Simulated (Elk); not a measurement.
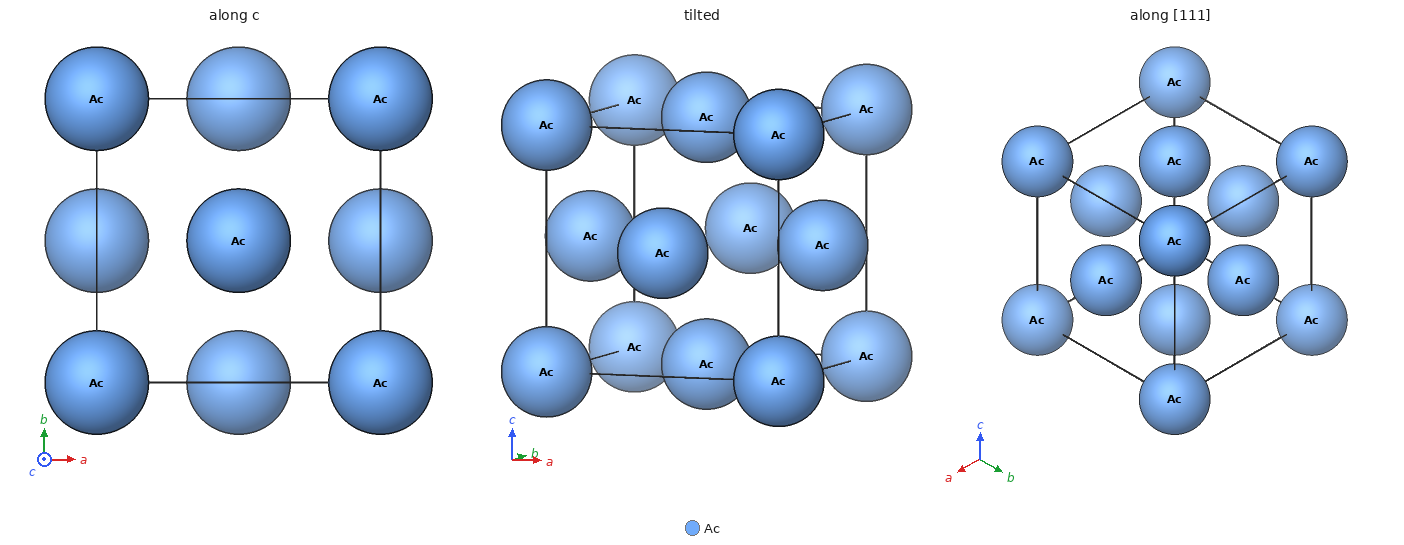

A spheres-only rendering, viewed along the c axis, slightly off an axis and along [111]. One conventional unit cell is framed, with atoms on its boundary repeated.

### What is the number of atoms per cell?

4 (actinium), counting shared atoms by their share.

### Which Bravais lattice does it have?

Face-centred cubic.

### Give the space group.

Fm-3m (No. 225), with Ac on 4a.

### Which known structure type is this?

Face-centred cubic (Cu type).

The structure was taken from a structure as deposited in the Crystallography Open Database. The cell was then strained or its atoms displaced on purpose. Elk was used for an electronic-structure calculation on it.

Time and hardware: the Elk run behind this needed 21 s of wall time on one thread (processor not recorded). Launch command: `OMP_NUM_THREADS=1 elk`.
